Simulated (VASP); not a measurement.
GaP (space group P6_3mc, No. 186): the end point of a relaxation with VASP Kohn-Sham DFT of a periodic cell, PBE, VASP PAW PBE potentials, hard (VASP).

```yaml
crystal:
  lattice:
    - [3.88093, 0.00000, 0.00000]
    - [-1.94047, 3.36099, 0.00000]
    - [0.00000, 0.00000, 6.39479]
  atoms:
    - { symbol: Ga, position: [0.33333, 0.66667, 0.99998] }
    - { symbol: Ga, position: [0.66667, 0.33333, 0.49998] }
    - { symbol: P, position: [0.33333, 0.66667, 0.37402] }
    - { symbol: P, position: [0.66667, 0.33333, 0.87402] }
```

Describe the stacking along c, with columns A (0, 0), B (1/3, 2/3), C (2/3, 1/3) of the hexagonal mesh.

Ga(B) – P(B) – Ga(C) – P(C) (four layers in 6.39 Å).

P layers alone: BC, the hexagonal close-packed type.

Ga: two tetrahedral sites (per hexagonal cell).

Polytype symbol 2H, the symbol of a tetrahedral polytype (number of double layers in the repeat and lattice).

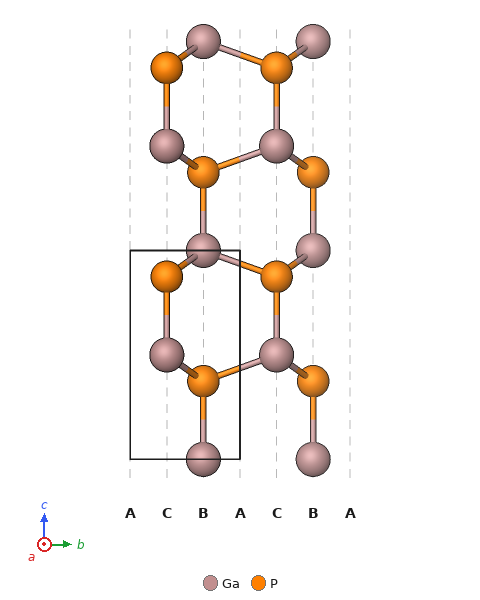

The picture looks along a close-packed row of the hexagonal mesh; c points upwards. The dashed lines mark the three columns A (0, 0), B (1/3, 2/3) and C (2/3, 1/3). The sequence starts with the first layer at or above the cell's origin.

The PBE cell relaxation behind this (4 atoms in its input) needed 12 min on one MPI rank of Intel Xeon Platinum 8488C (Sapphire Rapids). The command was `mpirun -np 1 vasp_std > vasp.out`. The host was shared with other jobs, which can slow a run.
